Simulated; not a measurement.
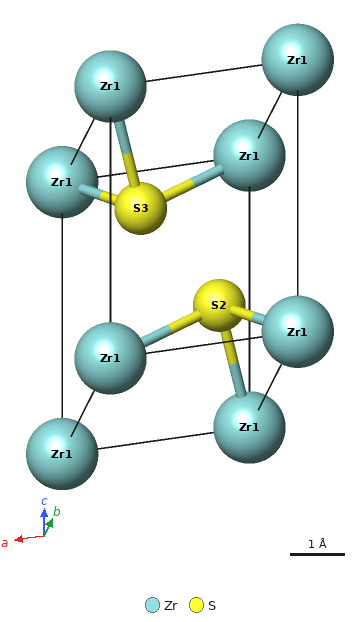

Fig. 1: The input geometry of the first run (ball-and-stick view of the cell of the calculation, seen at an oblique angle; atoms are numbered from 1 in the order of the input).

# Two runs on ZrS$_{2}$

System: ZrS$_{2}$ (3 atoms in the cell).
Method of the first run: DFT, PBEsol, plane waves, PAW, spin-polarised.

The structure derives from an entry of the Crystallography Open Database. Text and figures count atoms from 1; the logs count them from 0 in places.

## The input, the first run
```yaml
crystal:
  lattice:
    - [3.627375135, 0.0, 0.0]
    - [-1.8136875675, 3.141399016, 0.0]
    - [0.0, 0.0, 5.8874528376]
  atoms:
    - { symbol: Zr, position: [0.0, 0.0, 0.0] }
    - { symbol: S, position: [0.3333333333, 0.6666666667, 0.2468122862] }
    - { symbol: S, position: [0.6666666667, 0.3333333333, 0.7531877138] }
basis:
  ecutwfc: 420
  precision: f64
  ecutrho_ratio: 6
kpoints:
  mp_grid: { grid: [12, 12, 6] }
hamiltonian:
  xc: pbesol
scf:
  occupations: { method: fixed }
  eigensolver: { kind: davidson }
output:
  forces: true
  eigenvalues: true
  stress: true
relax:
  adjacent_minimum: "off"
  f_tol: 0.001
  max_steps: 60
  cell: { stress_tol: 0.02, p_target: 2.0 }
magnetization:
  spin_polarized: true
```

Launched with:
```bash
dft run input.yaml --threads 1 --pin off --max-ram 3072MiB --backend cpu --events-out ev --progress --plain --runs-dir out
```

Hardware: 1 thread of Intel Xeon (Sapphire Rapids), 64 GiB of memory available, shared host.

## Output, shortened to warnings, some set-up lines, iterations and results (the first run)
```
Basis set: ecut = 420 eV, 1303 PW (Γ), exchange–correlation on 60×60×100 points (8 copies of the dense FFT grid, shifted against one another)
Symmetry: 12 space group operations
k-points: 100 of 864
Initial density: superposition of atomic densities (chi_scale 0.1, normalization cell, long waves kept (reshape's long-wave potential 0.06 eV rms))
[...]
SCF iter   1: F=—  HF=-5904.499283 eV  |F-HF|=—  |Δ(HF+E_count)|=         —  Δρ=2.56e-2 (↑2.56e-2 ↓2.56e-2)  dr2=6.40e0  dr2_m=0.00e0  M=0.000 μB ∫|m|=0.000 μB  β_m=0.30  …
SCF iter   2: F=—  HF=-5903.626877 eV  |F-HF|=—  |Δ(HF+E_count)|=   8.72e-1  Δρ=1.53e-2 (↑1.53e-2 ↓1.53e-2)  dr2=2.08e0  dr2_m=0.00e0  M=0.000 μB ∫|m|=0.000 μB  β_m=0.48  …
SCF iter   3: F=—  HF=-5903.181051 eV  |F-HF|=—  |Δ(HF+E_count)|=   4.46e-1  Δρ=5.01e-3 (↑5.01e-3 ↓5.01e-3)  dr2=1.40e-1  dr2_m=0.00e0  M=0.000 μB ∫|m|=0.000 μB  β_m=0.58  …
SCF iter   4: F=—  HF=-5903.153711 eV  |F-HF|=—  |Δ(HF+E_count)|=   2.73e-2  Δρ=1.89e-3 (↑1.89e-3 ↓1.89e-3)  dr2=1.38e-2  dr2_m=0.00e0  M=0.000 μB ∫|m|=0.000 μB  β_m=0.77  …
SCF iter   5: F=—  HF=-5903.154930 eV  |F-HF|=—  |Δ(HF+E_count)|=   1.22e-3  Δρ=5.01e-4 (↑5.01e-4 ↓5.01e-4)  dr2=8.57e-4  dr2_m=0.00e0  M=0.000 μB ∫|m|=0.000 μB  β_m=0.88  …
[... 63 lines ...]
SCF iter   6: F=—  HF=-5903.132374 eV  |F-HF|=—  |Δ(HF+E_count)|=  3.91e-11  Δρ=2.14e-7 (↑2.14e-7 ↓2.14e-7)  dr2=5.91e-11  dr2_m=0.00e0  M=0.000 μB ∫|m|=0.000 μB  β_m=0.91  …
SCF iter   7: F=—  HF=-5903.132374 eV  |F-HF|=—  |Δ(HF+E_count)|=  1.00e-11  Δρ=1.45e-7 (↑1.45e-7 ↓1.45e-7)  dr2=2.66e-11  dr2_m=0.00e0  M=0.000 μB ∫|m|=0.000 μB  β_m=0.95  …
SCF iter   8: F=-5903.132374 eV  HF=-5903.132374 eV  |F-HF|=1.82e-12  |Δ(HF+E_count)|=  1.00e-11  Δρ=5.33e-8 (↑5.33e-8 ↓5.33e-8)  dr2=3.47e-12  dr2_m=0.00e0  M=0.000 μB …
SCF 9 converged in 8 iterations: F = -5903.132374 eV  dr2 = 3.47e-12
relax step   8: F+E_penalty+E_count = -5903.13237386 eV  Δ(F+E_penalty+E_count) = +3.380e-4 eV  max|allowed force component| = 8.496e-5 eV/Å  Δτ_max = 0.0000 Å  P = +1.996 …
basis re-selected at this cell: Δ(F+E_penalty+E_count) = +3.380e-4 eV, ΔP = -0.004 GPa vs the last step (what re-selecting the basis moved, of the pressure what is left beyond the Pulay correction that the steps carried, after the strain that the cell walked since its last selection, with what the …
SCF converged after 8 iterations
Magnetization: 0.0000 μB (12.0000 up, 12.0000 down)
Absolute magnetization: 0.0000 μB (∫|ρ↑−ρ↓|)
Spin contamination: 0.0000 ħ² per cell (⟨S²⟩ above its minimum at these occupations)
Per-site moments (μB) at R_I (Å): [(0.0, 1.0468053345597594), (0.0, 1.0468053345597597), (0.0, 1.0468053345597594)]
Free energy (F): -5903.132374 eV
Harris-Foulkes:  -5903.132374 eV  (|F-HF|=1.82e-12)
Internal energy: -5903.132374 eV  (E = F + TS)
E sigma→0 (E₀):  -5903.132374 eV
Fermi energy:    8.420089 eV
--- Per-component energies (eV) ---
  E_band       = -139.907528
  E_kinetic    = 548.378268
  E_local      = -1170.921219  (includes V_loc(G=0)·N_el)
  E_nonlocal   = 136.855237
  E_hartree    = 401.754828
  E_xc         = -354.246549
  E_vxc        = -367.045564  (∫ρ·V_xc dr)
  E_paw        = -4067.823428  (= ΣΔE_a)
  E_vpaw       = -90.683933  (= ΣTr[D̂ρ^β])
  E_aug_tail   = 0.000000  (compensation charges beyond the density's cutoff)
  E_ewald      = -1397.419131
  E_core_change = 0.289619  (= ΣΔE_core)
  E_smearing   = -0.000000  (= −TS)
  E_closure    = -0.000000  (closes the sum)
  Σ components = -5903.132374   (vs F -5903.132374, Δ=0.00e0)
--- Forces (eV/Å), atoms counted from 1 ---
  atom   1  Zr     0.00000000    -0.00000000     0.00000000
  atom   2  S      0.00000000     0.00000000    -0.00008496
  atom   3  S      0.00000000    -0.00000000     0.00008496
  max |Σ_I F_I| component: 9.25e-18 eV/Å
--- Stress (GPa, compression-positive) ---
        1.996084       0.000000      -0.000000
       -0.000000       1.996084      -0.000000
       -0.000000      -0.000000       1.996280
  P = ⅓ Tr σ = 1.9961 GPa (19.961 kbar)
--- Relaxed structure (7 steps of the walk, 6 accepted, 1 SCFs on fresh bases) ---
[...]
```

The input of the second run differs as follows (lines with − go, lines with + come):
```diff
-  precision: f64
-  ecutrho_ratio: 6
-  eigensolver: { kind: davidson }
-magnetization:
-  spin_polarized: true
```

What does this change do to the results?

The energy is the same within 0.01 meV per atom. On the same kind of shared host the second run took about 0.65 times as long. The two runs start from different initial densities, which also moves the count.

## Output, shortened to warnings, some set-up lines, iterations and results (the second run)
```
Basis set: ecut = 420 eV, 1303 PW (Γ), exchange–correlation on 50×50×80 points (8 copies of the dense FFT grid, shifted against one another)
Symmetry: 12 space group operations
k-points: 100 of 864
Initial density: superposition of atomic densities (neutral atoms: chi_scale 0, normalization atom), corrected by the library's trained network
[...]
SCF iter   1: F=—  HF=-5903.164126 eV  |F-HF|=—  |Δ(HF+E_count)|=         —  Δρ=5.46e-3  dr2=4.32e-2  ethr=1.77e-3  ⟨swp⟩=4.7  Hψ=7838  notcnv=0  defer=161
SCF iter   2: F=—  HF=-5903.155723 eV  |F-HF|=—  |Δ(HF+E_count)|=   8.40e-3  Δρ=1.73e-3  dr2=1.96e-3  ethr=1.80e-4  ⟨swp⟩=1.9  Hψ=2546  notcnv=0  defer=195
SCF iter   3: F=—  HF=-5903.155572 eV  |F-HF|=—  |Δ(HF+E_count)|=   1.51e-4  Δρ=8.71e-4  dr2=5.21e-4  ethr=8.18e-6  ⟨swp⟩=3.0  Hψ=2488  notcnv=0  defer=196
SCF iter   4: F=—  HF=-5903.155590 eV  |F-HF|=—  |Δ(HF+E_count)|=   1.76e-5  Δρ=1.29e-4  dr2=1.10e-5  ethr=2.17e-6  ⟨swp⟩=2.3  Hψ=2600  notcnv=0  defer=196
SCF iter   5: F=—  HF=-5903.155640 eV  |F-HF|=—  |Δ(HF+E_count)|=   4.98e-5  Δρ=3.06e-5  dr2=9.04e-7  ethr=4.59e-8  ⟨swp⟩=2.2  Hψ=2391  notcnv=0
[... 52 lines ...]
SCF iter   3: F=—  HF=-5903.132371 eV  |F-HF|=—  |Δ(HF+E_count)|=   1.16e-7  Δρ=7.86e-7  dr2=1.64e-10  ethr=1.67e-10  ⟨swp⟩=3.0  Hψ=2798  notcnv=0  defer=5
SCF iter   4: F=—  HF=-5903.132371 eV  |F-HF|=—  |Δ(HF+E_count)|=  5.55e-11  Δρ=2.11e-7  dr2=4.77e-11  ethr=1.00e-12  ⟨swp⟩=3.0  Hψ=3127  notcnv=0  defer=5
SCF iter   5: F=-5903.132371 eV  HF=-5903.132371 eV  |F-HF|=1.82e-12  |Δ(HF+E_count)|=  3.64e-12  Δρ=6.04e-8  dr2=2.54e-12  ethr=1.00e-12  ⟨swp⟩=6.7  Hψ=8674  notcnv=0
SCF 8 converged in 5 iterations: F = -5903.132371 eV  dr2 = 2.54e-12
relax step   8: F+E_penalty+E_count = -5903.13237116 eV  Δ(F+E_penalty+E_count) = +3.380e-4 eV  max|allowed force component| = 6.484e-5 eV/Å  Δτ_max = 0.0000 Å  P = +1.996 …
basis re-selected at this cell: Δ(F+E_penalty+E_count) = +3.380e-4 eV, ΔP = -0.004 GPa vs the last step (what re-selecting the basis moved, of the pressure what is left beyond the Pulay correction that the steps carried, after the strain that the cell walked since its last selection, with what the …
SCF converged after 5 iterations
Free energy (F): -5903.132371 eV
Harris-Foulkes:  -5903.132371 eV  (|F-HF|=1.82e-12)
Internal energy: -5903.132371 eV  (E = F + TS)
E sigma→0 (E₀):  -5903.132371 eV
Fermi energy:    8.420125 eV
--- Per-component energies (eV) ---
  E_band       = -139.907012
  E_kinetic    = 548.378370
  E_local      = -1170.918223  (includes V_loc(G=0)·N_el)
  E_nonlocal   = 136.855243
  E_hartree    = 401.753558
  E_xc         = -354.246584
  E_vxc        = -367.045624  (∫ρ·V_xc dr)
  E_paw        = -4067.823434  (= ΣΔE_a)
  E_vpaw       = -90.683937  (= ΣTr[D̂ρ^β])
  E_aug_tail   = 0.000025  (compensation charges beyond the density's cutoff)
  E_ewald      = -1397.420946
  E_core_change = 0.289619  (= ΣΔE_core)
  E_smearing   = -0.000000  (= −TS)
  E_closure    = 0.000000  (closes the sum)
  Σ components = -5903.132371   (vs F -5903.132371, Δ=0.00e0)
--- Forces (eV/Å), atoms counted from 1 ---
  atom   1  Zr     0.00000000     0.00000000     0.00000000
  atom   2  S      0.00000000     0.00000000    -0.00006484
  atom   3  S     -0.00000000    -0.00000000     0.00006484
  max |Σ_I F_I| component: 1.05e-30 eV/Å
--- Stress (GPa, compression-positive) ---
        1.996135       0.000000       0.000000
        0.000000       1.996135      -0.000000
        0.000000      -0.000000       1.996543
  P = ⅓ Tr σ = 1.9963 GPa (19.963 kbar)
--- Relaxed structure (7 steps of the walk, 6 accepted, 1 SCFs on fresh bases) ---
  F+E_penalty+E_count = -5903.13237116 eV   max|allowed force component| = 6.484e-5 eV/Å   (the final SCF, on the basis selected at the relaxed cell)
  cell:  # Å, volume = 62.6608 Å³
    - [3.591627171142107, -1.1805867848716591e-32, -2.301845451576156e-17]
    - [-1.7958135855710535, 3.1104403711315043, 1.150922725788078e-17]
    - [-3.73603667422321e-17, 7.441417198473811e-33, 5.608961713107493]
  atoms:
    - { symbol: Zr, position: [-2.686818358341746e-35, 1.9158760302619107e-36, -1.5714535290128048e-18] }
[...]
```

## The two runs side by side

```tsv
quantity	the first run	the second run
outcome	converged	converged
free energy per atom (eV)	−1967.7108	−1967.7108
gap on the mesh (eV)	0.41	0.41
net moment of the cell (μB)	0.00	–
absolute moment of the cell (μB)	0.00	–
pressure (GPa)	2.00	2.00
largest force (eV/Å)	0.000	0.000
irreducible k-points	100	100
SCF iterations	–	46
wall time (shared host)	48 s	31 s
```

For the first run: Warnings: spin is on but no starting moments are given.
